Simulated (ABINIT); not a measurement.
## Run report: MoS2, single-point calculation (part 1 of 3)

The run: single-point calculation of MoS2 (P-3m1, 6 atoms in the cell). Method and program: Kohn-Sham DFT of a periodic cell, PBE, JTH PAW PBE v2.0, no spin polarisation (ABINIT 10.8.3).

The structure derives from a Materials Project entry.

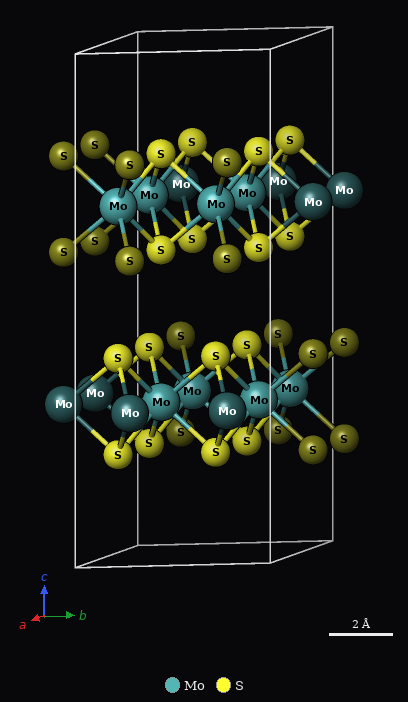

*The structure as given in the input (ball-and-stick view of the 2 × 2 repeat of the cell, with the vacuum cut short, seen slightly off an axis; neighbours outside the cell are drawn fainter).*

Near neighbours in the crystal (not all of them lie inside the picture): Mo has 6 S at 2.40 to 2.41 Å; S has 3 Mo at 2.40 to 2.41 Å.

**The input**
```
pp_dirpath "./"
pseudos "Mo.GGA_PBE-JTH.xml, S.GGA_PBE-JTH.xml"

acell 3.184541456 3.184541456 21.67053472 Angstrom
rprim
     1.0000000000     0.0000000000     0.0000000000
    -0.5000000000     0.8660254038     0.0000000000
     0.0000000000     0.0000000000     1.0000000000
ntypat 2
znucl 42 16
natom 6
typat 1 1 2 2 2 2
xred
     0.3333333333     0.6666666667     0.8511602300
     0.6666666667     0.3333333333     0.1488397700
     0.6666666667     0.3333333333     0.7796253900
     0.3333333333     0.6666666667     0.0772510000
     0.6666666667     0.3333333333     0.9227490000
     0.3333333333     0.6666666667     0.2203746100

ecut 20.0
pawecutdg 40.0
pawxcdev 0

kptopt 1
ngkpt 10 10 2
nshiftk 1
shiftk 0.0 0.0 0.0

ixc 11

nband 32
occopt 3
tsmear 0.00183747

nstep 100
tolvrs 1.0e-9

iomode 3
prtwf 0
prtden 0
prteig 0
prtebands 0
prtvol 2
```

Launched with:
```bash
abinit run.abi > log 2>&1
```

**Output**
```
.Version 10.8.3 of ABINIT
 Symmetries : space group P-3 m 1 (#164); Bravais hP (primitive hexag.)
================================================================================
 Values of the parameters that define the memory need of the present run
     intxc =       0    ionmov =       0      iscf =      17    lmnmax =      18
     lnmax =       6     mgfft =     180  mpssoang =       3    mqgrid =   11660
     natom =       6  nloc_mem =       2    nspden =       1   nspinor =       1
    nsppol =       1      nsym =      12    n1xccc =       1    ntypat =       2
    occopt =       3   xclevel =       2
       mpw =        5548          nfft =      131220          nkpt =          28
 PAW method is used; the additional fine FFT grid is defined by:
   mgfftf=       240    nfftf =    311040
================================================================================
================================================================================

--------------------------------------------------------------------------------
------------- Echo of variables that govern the present computation ------------
--------------------------------------------------------------------------------
 -outvars: echo values of preprocessed input variables --------
            acell      6.0179111884E+00  6.0179111884E+00  4.0951375623E+01 Bohr
              amu      9.59400000E+01  3.20660000E+01
             ecut      2.00000000E+01 Hartree
              ixc          11
         kptrlatt       10    0    0      0   10    0      0    0    2
          kptrlen      6.01791119E+01
            natom           6
            nband          32
            ngfft          27      27     180
          ngfftdg          36      36     240
             nkpt          28
            nstep         100
             nsym          12
           ntypat           2
           occopt           3
        pawecutdg      4.00000000E+01 Hartree
         pawxcdev           0
           prtden           0
        prtebands           0
           prteig           0
           prtvol           2
            prtwf           0
            rprim      1.0000000000E+00  0.0000000000E+00  0.0000000000E+00
                      -5.0000000000E-01  8.6602540380E-01  0.0000000000E+00
                       0.0000000000E+00  0.0000000000E+00  1.0000000000E+00
          spgroup         164
           tolvrs      1.00000000E-09
           tsmear      1.83747000E-03 Hartree
            typat      1  1  2  2  2  2
           useylm           1
           xangst     -7.2581683126E-16  1.8385958669E+00  1.8445097316E+01
                       1.5922707280E+00  9.1929793345E-01  3.2254374035E+00
                       1.5922707280E+00  9.1929793345E-01  1.6894899083E+01
                      -7.2581683126E-16  1.8385958669E+00  1.6740704777E+00
                       1.5922707280E+00  9.1929793345E-01  1.9996464242E+01
                      -7.2581683126E-16  1.8385958669E+00  4.7756356374E+00
            xcart     -1.3715950286E-15  3.4744426447E+00  3.4856182294E+01
                       3.0089555942E+00  1.7372213223E+00  6.0951933289E+00
                       3.0089555942E+00  1.7372213223E+00  3.1926732191E+01
                      -1.3715950286E-15  3.4744426447E+00  3.1635347182E+00
                       3.0089555942E+00  1.7372213223E+00  3.7787840905E+01
                      -1.3715950286E-15  3.4744426447E+00  9.0246434318E+00
             xred      3.3333333333E-01  6.6666666667E-01  8.5116023000E-01
                       6.6666666667E-01  3.3333333333E-01  1.4883977000E-01
                       6.6666666667E-01  3.3333333333E-01  7.7962539000E-01
                       3.3333333333E-01  6.6666666667E-01  7.7251000000E-02
                       6.6666666667E-01  3.3333333333E-01  9.2274900000E-01
                       3.3333333333E-01  6.6666666667E-01  2.2037461000E-01
            znucl       42.00000   16.00000

================================================================================

 chkinp: Checking input parameters for consistency.

================================================================================
== DATASET  1 ==================================================================

--- !DatasetInfo
iteration_state: {dtset: 1, }
dimensions: {natom: 6, nkpt: 28, mband: 32, nsppol: 1, nspinor: 1, nspden: 1, mpw: 5548, }
cutoff_energies: {ecut:  20.0, pawecutdg:  40.0, }
electrons: {nelect:   5.20000000E+01, charge:   0.00000000E+00, occopt:   3.00000000E+00, tsmear:   1.83747000E-03, }
meta: {optdriver: 0, ionmov: 0, optcell: 0, iscf: 17, paral_kgb: 0, }
...

 Exchange-correlation functional for the present dataset will be:
  GGA: Perdew-Burke-Ernzerhof functional - ixc=11
  J.P.Perdew, K.Burke, M.Ernzerhof, PRL 77, 3865 (1996)

 Real(R)+Recip(G) space primitive vectors, cartesian coordinates (Bohr,Bohr^-1):
 R(1)=  6.0179112  0.0000000  0.0000000  G(1)=  0.1661706  0.0959386  0.0000000
 R(2)= -3.0089556  5.2116640  0.0000000  G(2)=  0.0000000  0.1918773  0.0000000
 R(3)=  0.0000000  0.0000000 40.9513756  G(3)=  0.0000000  0.0000000  0.0244192
 Unit cell volume ucvol=  1.2843715E+03 bohr^3
 Angles (23,13,12)=  9.00000000E+01  9.00000000E+01  1.20000000E+02 degrees

 Coarse grid specifications (used for wave-functions):

 getcut: wavevector=  0.0000  0.0000  0.0000  ngfft=  27  27 180
         ecut(hartree)=     20.000   => boxcut(ratio)=   2.14820

 Fine grid specifications (used for densities):

 getcut: wavevector=  0.0000  0.0000  0.0000  ngfft=  36  36 240
         ecut(hartree)=     40.000   => boxcut(ratio)=   2.05848

--- Pseudopotential description ------------------------------------------------
- pspini: atom type   1  psp file is ./Mo.GGA_PBE-JTH.xml
 Pseudopotential format is: paw10
 basis_size (lnmax)=  6 (lmn_size= 18), orbitals=   0   0   1   1   2   2
 Spheres core radius: rc_sph= 2.20740211
 Shapefunction is SIN type: shapef(r)=[sin(pi*r/rshp)/(pi*r/rshp)]**2
 Radius for shape functions =  1.91008465
 Compensation charge density is not taken into account in XC energy/potential

- pspini: atom type   2  psp file is ./S.GGA_PBE-JTH.xml
 Pseudopotential format is: paw10
 basis_size (lnmax)=  4 (lmn_size=  8), orbitals=   0   0   1   1
 Spheres core radius: rc_sph= 1.90380259
 Shapefunction is SIN type: shapef(r)=[sin(pi*r/rshp)/(pi*r/rshp)]**2
 Radius for shape functions =  1.40128485
 Compensation charge density is not taken into account in XC energy/potential

   3.55438669E+03                                ecore*ucvol(ha*bohr**3)
--------------------------------------------------------------------------------

================================================================================

--- !BeginCycle
iteration_state: {dtset: 1, }
solver: {iscf: 17, nstep: 100, nline: 4, wfoptalg: 10, }
tolerances: {tolvrs: 1.00E-09, }
...

     iter   Etot(hartree)      deltaE(h)  residm     nres2
 ETOT  1  -178.74528914393    -1.787E+02 4.614E-01 2.785E+01
 ETOT  2  -179.20883221815    -4.635E-01 1.727E-02 1.010E+01
 ETOT  3  -179.18166981643     2.716E-02 1.387E-02 1.281E+00
 ETOT  4  -179.18090527160     7.645E-04 3.590E-03 1.596E-01
 ETOT  5  -179.18053110713     3.742E-04 1.670E-03 2.285E-02
 ETOT  6  -179.18035023832     1.809E-04 1.259E-03 6.848E-03
 ETOT  7  -179.18024780474     1.024E-04 7.959E-04 1.252E-03
 ETOT  8  -179.18018335530     6.445E-05 6.641E-04 6.997E-04
 ETOT  9  -179.18014379183     3.956E-05 4.987E-04 5.320E-04
 ETOT 10  -179.18010475893     3.903E-05 6.064E-04 3.975E-04
 ETOT 11  -179.18007378023     3.098E-05 5.333E-04 3.097E-04
 ETOT 12  -179.18004570071     2.808E-05 5.331E-04 2.295E-04
 ETOT 13  -179.18003127542     1.443E-05 4.266E-04 1.810E-04
 ETOT 14  -179.18002635858     4.917E-06 4.231E-04 1.610E-04
 ETOT 15  -179.18002612266     2.359E-07 2.718E-04 1.600E-04
 ETOT 16  -179.18002610672     1.594E-08 5.094E-04 1.596E-04
 ETOT 17  -179.18002647800    -3.713E-07 1.633E-04 1.617E-04
 ETOT 18  -179.18001800837     8.470E-06 5.474E-04 1.045E-04
 ETOT 19  -179.18001828423    -2.759E-07 1.525E-04 8.035E-05
 ETOT 20  -179.18002295834    -4.674E-06 4.949E-04 5.617E-05
 ETOT 21  -179.18002940042    -6.442E-06 1.212E-04 3.837E-05
 ETOT 22  -179.18003588907    -6.489E-06 3.767E-04 2.648E-05
 ETOT 23  -179.18003149058     4.398E-06 8.377E-05 2.822E-05
 ETOT 24  -179.18006769393    -3.620E-05 2.603E-04 1.055E-05
 ETOT 25  -179.18006634574     1.348E-06 5.280E-05 1.936E-06
 ETOT 26  -179.18006924995    -2.904E-06 1.585E-04 1.333E-06
 ETOT 27  -179.18006959610    -3.462E-07 4.139E-05 6.665E-07
 ETOT 28  -179.18006966063    -6.453E-08 9.106E-05 1.289E-07
 ETOT 29  -179.18006968103    -2.040E-08 3.314E-05 1.064E-07
 ETOT 30  -179.18006971184    -3.081E-08 5.080E-05 9.320E-09
 ETOT 31  -179.18006973696    -2.513E-08 2.453E-05 2.410E-09
 ETOT 32  -179.18006973849    -1.524E-09 2.783E-05 1.597E-09
 ETOT 33  -179.18006974042    -1.927E-09 1.941E-05 4.845E-10

 At SCF step   33       nres2   =  4.85E-10 < tolvrs=  1.00E-09 =>converged.

 Cartesian components of stress tensor (hartree/bohr^3)
  sigma(1 1)= -1.75379838E-05  sigma(3 2)=  0.00000000E+00
  sigma(2 2)= -1.75379839E-05  sigma(3 1)=  0.00000000E+00
  sigma(3 3)= -4.56540479E-05  sigma(2 1)=  0.00000000E+00

--- !ResultsGS
iteration_state: {dtset: 1, }
comment   : Summary of ground state results
lattice_vectors:
- [  6.0179112,   0.0000000,   0.0000000, ]
- [ -3.0089556,   5.2116640,   0.0000000, ]
- [  0.0000000,   0.0000000,  40.9513756, ]
lattice_lengths: [   6.01791,    6.01791,   40.95138, ]
lattice_angles: [ 90.000,  90.000, 120.000, ] # degrees, (23, 13, 12)
lattice_volume:   1.2843715E+03
convergence: {deltae: -1.927E-09, res2:  4.845E-10, residm:  1.941E-05, diffor: null, }
etotal    :  -1.79180070E+02
entropy   :   0.00000000E+00
fermie    :   1.00306277E-01
cartesian_stress_tensor: # hartree/bohr^3
- [ -1.75379838E-05,   0.00000000E+00,   0.00000000E+00, ]
- [  0.00000000E+00,  -1.75379839E-05,   0.00000000E+00, ]
- [  0.00000000E+00,   0.00000000E+00,  -4.56540479E-05, ]
pressure_GPa:   7.9172E-01
xred      :
- [  3.3333E-01,   6.6667E-01,   8.5116E-01, Mo]
- [  6.6667E-01,   3.3333E-01,   1.4884E-01, Mo]
- [  6.6667E-01,   3.3333E-01,   7.7963E-01,  S]
- [  3.3333E-01,   6.6667E-01,   7.7251E-02,  S]
- [  6.6667E-01,   3.3333E-01,   9.2275E-01,  S]
- [  3.3333E-01,   6.6667E-01,   2.2037E-01,  S]
cartesian_forces: # hartree/bohr
- [  2.98292341E-29,  -8.09430067E-28,  -2.56823943E-05, ]
- [ -3.28121575E-28,   6.37210904E-28,   2.56823943E-05, ]
- [  2.08804639E-28,  -2.92772578E-28,  -4.67529107E-03, ]
- [  7.45730852E-28,  -3.96104076E-28,  -3.44115992E-03, ]
- [ -3.28121575E-28,   6.37210904E-28,   3.44115992E-03, ]
- [ -3.28121575E-28,   2.23884912E-28,   4.67529107E-03, ]
force_length_stats: {min:   2.56823943E-05, max:   4.67529107E-03, mean:   2.71404446E-03, }
...

 Integrated electronic density in atomic spheres:
 ------------------------------------------------
 Atom  Sphere_radius  Integrated_density
    1        2.20740         11.28314220
    2        2.20740         11.28314220
    3        1.90380          3.59647862
    4        1.90380          3.59096765
    5        1.90380          3.59096765
    6        1.90380          3.59647862

================================================================================

 ----iterations are completed or convergence reached----

 Mean square residual over all n,k,spin=   79.772E-09; max=  19.414E-06
   0.0000  0.0000  0.0000    1  7.62975E-06 kpt; spin; max resid(k); each band:
  1.21E-15 1.28E-15 2.67E-15 2.80E-15 1.05E-15 1.16E-15 1.08E-15 1.15E-15
  2.24E-13 2.42E-13 3.46E-13 3.34E-13 5.59E-13 6.37E-13 5.48E-14 5.59E-14
  5.54E-14 5.60E-14 9.29E-13 9.18E-14 9.86E-14 9.28E-14 9.99E-14 9.45E-13
  9.44E-13 5.04E-13 4.44E-09 7.81E-07 2.68E-08 3.96E-07 7.63E-06 6.76E-06
   0.1000  0.0000  0.0000    1  1.70951E-05 kpt; spin; max resid(k); each band:
  1.24E-15 1.28E-15 2.69E-15 2.79E-15 1.40E-15 1.40E-15 1.04E-15 1.05E-15
  2.26E-13 2.44E-13 3.42E-13 3.29E-13 5.58E-13 6.47E-13 6.99E-14 7.02E-14
  6.86E-13 5.99E-14 6.71E-14 4.46E-13 8.82E-14 9.46E-14 4.30E-13 7.77E-13
  8.01E-13 3.63E-13 2.33E-08 2.69E-08 1.24E-07 7.58E-08 1.63E-06 1.71E-05
   0.2000  0.0000  0.0000    1  5.58914E-12 kpt; spin; max resid(k); each band:
  1.21E-15 1.21E-15 2.65E-15 2.68E-15 1.82E-15 1.84E-15 1.14E-15 1.12E-15
  2.25E-13 2.45E-13 3.24E-13 3.08E-13 5.05E-13 6.03E-13 1.16E-13 1.80E-13
  5.51E-13 3.45E-13 8.97E-14 9.11E-14 8.32E-14 7.69E-14 5.77E-13 7.08E-13
  4.00E-13 1.98E-13 1.44E-12 1.53E-12 4.86E-12 5.59E-12 4.62E-12 4.62E-12
   0.3000  0.0000  0.0000    1  2.00604E-10 kpt; spin; max resid(k); each band:
  1.09E-15 1.10E-15 2.55E-15 2.62E-15 2.46E-15 2.42E-15 1.29E-15 1.28E-15
  2.16E-13 2.40E-13 2.93E-13 2.72E-13 2.94E-13 3.17E-13 1.55E-13 5.37E-13
  5.27E-13 1.98E-13 9.31E-14 9.31E-14 5.92E-13 1.24E-13 1.25E-13 6.27E-13
  2.47E-13 1.55E-13 6.99E-13 1.28E-13 1.44E-13 8.34E-13 2.64E-12 2.01E-10
   0.4000  0.0000  0.0000    1  8.88244E-09 kpt; spin; max resid(k); each band:
  8.91E-16 9.35E-16 3.39E-15 3.47E-15 2.18E-15 2.09E-15 1.38E-15 1.41E-15
  1.98E-13 2.25E-13 2.60E-13 2.36E-13 2.05E-13 2.16E-13 2.35E-13 3.20E-13
  4.66E-13 4.22E-13 9.37E-14 9.36E-14 5.54E-13 5.74E-13 1.73E-13 1.79E-13
  2.94E-13 2.22E-13 1.31E-13 1.03E-13 4.79E-13 4.00E-13 1.53E-11 8.88E-09
   0.5000  0.0000  0.0000    1  5.19984E-06 kpt; spin; max resid(k); each band:
  7.57E-16 8.12E-16 3.86E-15 3.94E-15 2.01E-15 1.93E-15 1.41E-15 1.46E-15
  1.87E-13 2.15E-13 2.44E-13 2.23E-13 2.04E-13 2.09E-13 2.21E-13 2.93E-13
  4.25E-13 4.01E-13 9.34E-14 9.33E-14 5.41E-13 5.54E-13 1.67E-13 1.64E-13
  3.20E-13 2.85E-13 3.84E-14 4.58E-14 1.60E-13 1.87E-13 6.62E-08 5.20E-06
   0.1000  0.1000  0.0000    1  2.27927E-11 kpt; spin; max resid(k); each band:
  1.25E-15 1.22E-15 2.66E-15 2.69E-15 1.62E-15 1.66E-15 1.23E-15 1.20E-15
  2.25E-13 2.45E-13 3.31E-13 3.16E-13 5.30E-13 6.33E-13 9.12E-14 1.22E-13
  6.01E-13 4.03E-13 1.15E-13 1.29E-13 8.66E-14 6.42E-14 5.10E-13 7.19E-13
  5.10E-13 2.04E-13 2.00E-12 1.44E-12 2.79E-12 2.28E-11 3.35E-12 1.36E-11
   0.2000  0.1000  0.0000    1  2.39032E-12 kpt; spin; max resid(k); each band:
  1.16E-15 1.16E-15 2.08E-15 2.18E-15 2.53E-15 2.48E-15 1.40E-15 1.37E-15
  2.20E-13 2.42E-13 3.06E-13 2.86E-13 3.89E-13 4.36E-13 1.79E-13 3.93E-13
  4.85E-13 2.14E-13 2.38E-13 2.19E-13 1.35E-13 1.32E-13 5.26E-13 6.07E-13
  2.32E-13 1.49E-13 9.77E-13 5.83E-13 3.94E-13 8.35E-13 2.39E-12 6.73E-13
   0.3000  0.1000  0.0000    1  3.51338E-12 kpt; spin; max resid(k); each band:
  1.02E-15 1.04E-15 2.83E-15 2.92E-15 2.32E-15 2.23E-15 1.54E-15 1.56E-15
  2.05E-13 2.31E-13 2.74E-13 2.50E-13 2.22E-13 2.35E-13 2.18E-13 2.61E-13
  4.40E-13 4.58E-13 2.83E-13 1.96E-13 1.84E-13 2.14E-13 5.08E-13 5.36E-13
  1.86E-13 1.36E-13 4.96E-13 2.93E-13 1.78E-13 4.22E-13 3.51E-12 3.42E-12
   0.4000  0.1000  0.0000    1  2.33422E-06 kpt; spin; max resid(k); each band:
  8.52E-16 9.02E-16 3.44E-15 3.57E-15 2.09E-15 2.02E-15 1.68E-15 1.68E-15
```

The PBE single point behind this (6 atoms in its input) took 7.8 min of wall time on one thread of Arm Neoverse V2. The host was shared with other jobs, which can slow a run.
